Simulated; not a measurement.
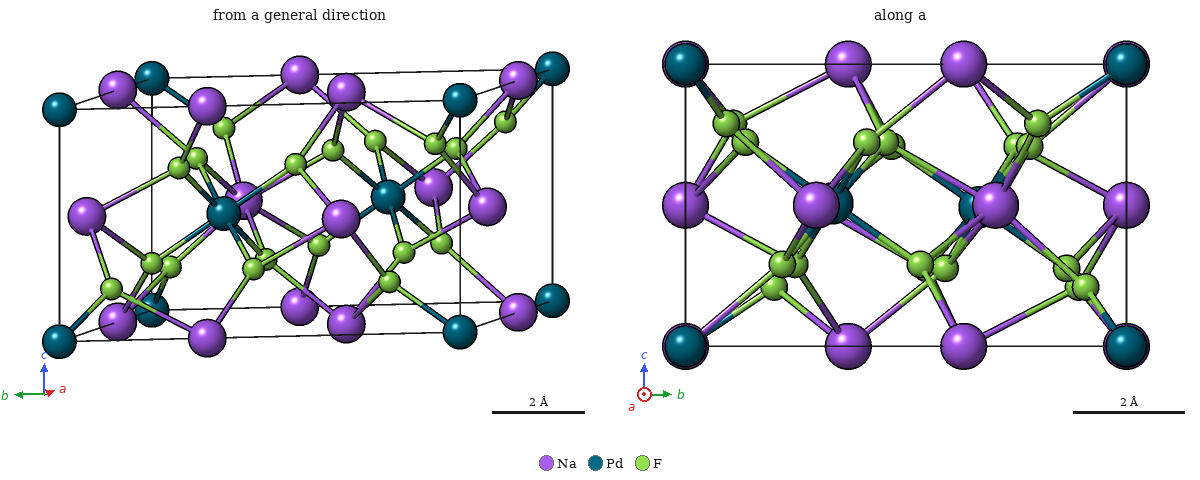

Ball-and-stick model, viewed from a general direction and along the a axis. The wireframe shows the conventional unit cell.

Lattice: a = 9.184 Å, b = 9.184 Å, c = 5.092 Å, α = 90.00°, β = 90.00°, γ = 120.00°.

Bonds shown: F–Na up to 2.84 Å, F–Pd up to 2.43 Å (cut-off distances).

### What is the chemical formula?

Na₂PdF₆. The cell holds 6 Na, 3 Pd, 18 F, counting shared atoms by their share.

### What are the neighbours of F?

Two Na and one Pd (about 2.2 to 2.4 Å to Na, 1.9 Å to Pd).

### What lies around Pd?

Six F in an octahedral arrangement at about 1.9 Å.

### How do the bonded atoms link up through the crystal?

With all bonds counted the structure is a three-dimensional framework. Leaving out the bonds to Na, what remains is separate PdF6 groups.

Origin of the cell: a structure listed in the Materials Project. The atoms were relaxed in a fixed cell with DFT, PBE, plane-wave PAW, scalar-relativistic.

The run behind this (27 atoms in its input) took 2 min (wall time) on 2 threads of Arm Neoverse V1, with a peak memory of 1.2 GiB. The host was shared with other jobs. The program was a development build.
